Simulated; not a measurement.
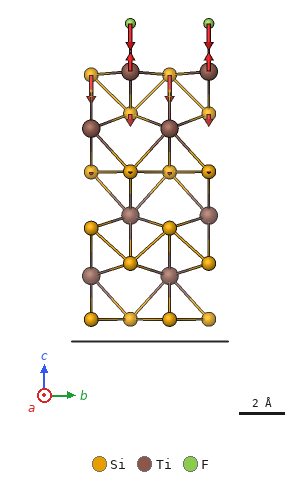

A constrained relaxation of a slab of composition Ti$_{4}$Si$_{8}$F (cut from the Cmcm phase). The starting structure is drawn; red arrows show the displacements, 5 times their true length.

The picture is a ball-and-stick view of the 1 × 2 repeat of the cell, outlined in the plane, without the vacuum, seen along the a axis.

Case: F put at a top Ti site. The slab is the (0 1 0) face of TiSi2 with F on it. 6 atoms are held fixed.

Theory: DFT PBEsol, scalar-relativistic, plane waves, PAW. Set-up: plane-wave cutoff 420 eV; k-point mesh 8 × 8 × 1; occupations gaussian; smearing width 0.1 eV; no spin polarisation; dipole correction; atoms relaxed in a fixed cell; force threshold 0.03 eV/Å; at most 70 steps.

### What did the optimiser do to the structure, and how much energy did it gain?

The atom that moves furthest is a Si atom (0.27 Å along the normal (−c)). Largest moves by element: Si 0.27 Å, F 0.25 Å, Ti 0.18 Å. The lattice vectors keep their values. Near-neighbour distances that change, for instance: F–Ti 2.180 → 1.750 Å, Si–Ti 2.599 → 2.829 Å, Si–Ti 3.008 → 2.804 Å, Ti–Ti 3.140 → 3.305 Å. After 5 geometry steps the energy has fallen by 1.562 eV per cell of the calculation. The largest force component left free by the constraints goes from 5.1 to 0.016 eV/Å.

Limits of the set-up: the cell has an odd number of electrons but was run without spin polarisation; the periodic images lie only 3.5 Å apart, so the values are limited by the cell's size.

Timing: the PBEsol relaxation behind this (13 atoms in its input) took 9 min on one thread of AMD EPYC 7R43 (Zen 3), with a peak memory of 0.8 GiB. Launch command: `dft run input.yaml --threads 1 --pin off --max-ram 2560MiB --backend cpu --events-out ev --progress --plain --runs-dir out`. The host was shared, and the program was a development build.
